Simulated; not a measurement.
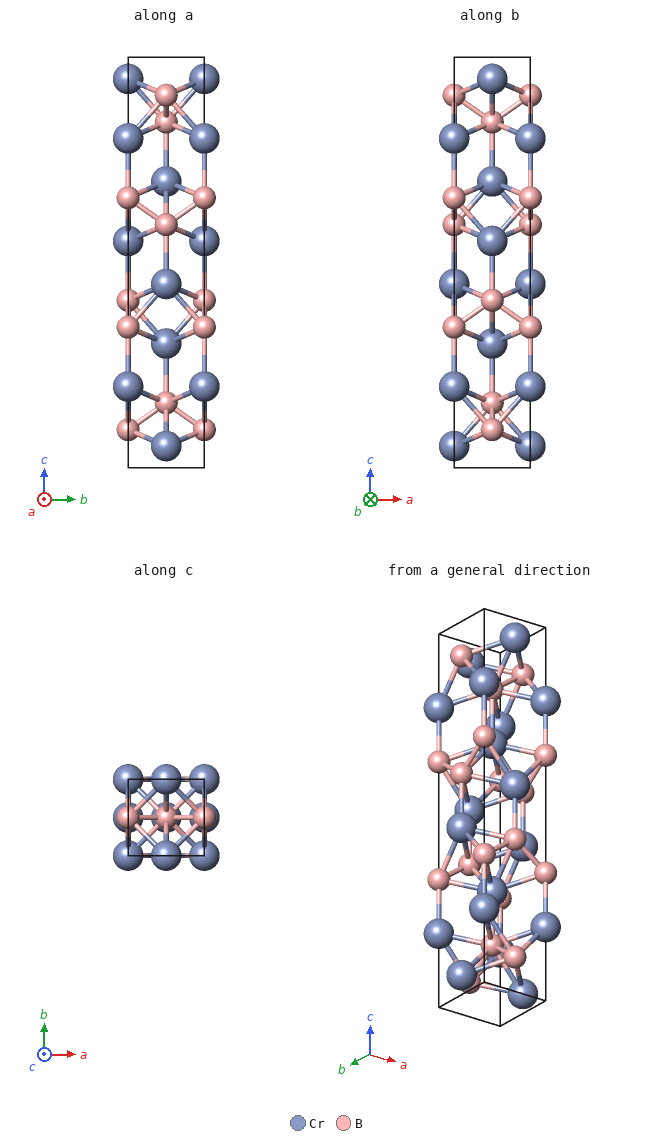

We look at a ball-and-stick model of the crystal along the a axis, along the b axis, along the c axis and from a general direction. One conventional unit cell is framed, with atoms on its boundary repeated.

The bonds drawn are B–B up to 1.95 Å, B–Cr up to 2.70 Å (cut-off distances).

### What ratio of elements does the structure have?

CrB. The cell holds 8 Cr, 8 B, counting shared atoms by their share.

### Give the crystal system and centring.

Body-centred tetragonal.

### What extended units do the bonds make?

The bonds build a three-dimensional framework.

It goes back to a structure listed in the Materials Project. Earlier steps of the study may have refined or changed the cell and positions. A calculation with the program used it as input.

At this level of theory the cell isn't at rest (compressed, at 5 GPa), so its distances can differ from those at equilibrium, the more so the softer the solid.

Run time: the PBE single point behind this (8 atoms in its input) took 9.6 s of wall time on 4 threads of Arm Neoverse V2, with a peak memory of 0.55 GiB. The host was shared, so the time is rough. The program was a development build.
